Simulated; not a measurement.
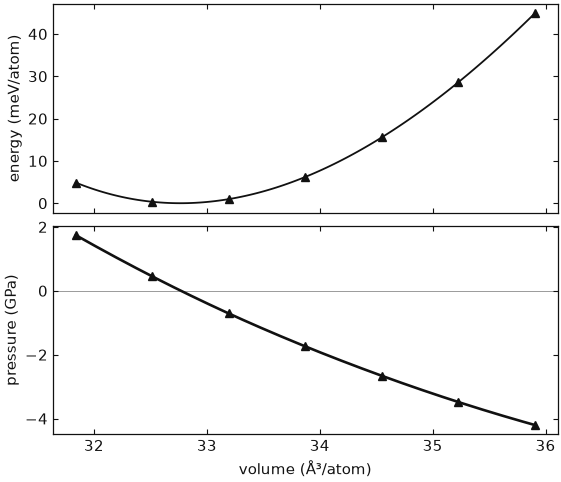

Energy and pressure against volume for Bi₂Te₃, space group R-3m (No. 166).

A third-order Birch–Murnaghan fit gives V0 = 32.77 Å³/atom, B0 = 56.6 GPa and B′ = 4.5. The energy is 4.88 meV/atom at volume 31.84 Å³/atom and 44.86 meV/atom at 35.90 Å³/atom; the lowest computed point is at volume 32.52 Å³/atom (0.33 meV/atom), in a single well. The pressure falls from 1.74 GPa at volume 31.84 Å³/atom to −4.20 GPa at 35.90 Å³/atom, and changes sign near 32.78 Å³/atom.

Method: all-electron LAPW DFT, no spin polarisation; energies at scaled volumes of the given cell, shape and fractions fixed, counted from the fit's minimum, third-order Birch-Murnaghan fit. Level: LDA.

```json
{"setting": "k mesh", "value": "7×7×7"}
{"setting": "occupations", "value": "Fermi–Dirac"}
{"setting": "smearing width", "value": "0.05 eV"}
{"setting": "potentials", "value": "all electron LAPW, scalar relativistic"}
{"setting": "program settings", "value": "basis error eV/atom 0.002"}
```

Cell as given: a = 10.476 Å, b = 10.476 Å, c = 10.476 Å, α = 24.17°, β = 24.17°, γ = 24.17°; 5 atoms.

Keep in mind: spin-orbit coupling left out, heavy elements; the atomic fractions, and in a volume scan the shape, are frozen while scaling, which makes layered, chain and framework solids too stiff.

Cost: the LDA equation of state behind this (5 atoms in its input) took 6.3 min of wall time on 4 threads of Intel Xeon at 2.5 GHz (Skylake/Cascade Lake). The host was shared, and the program was a development build.
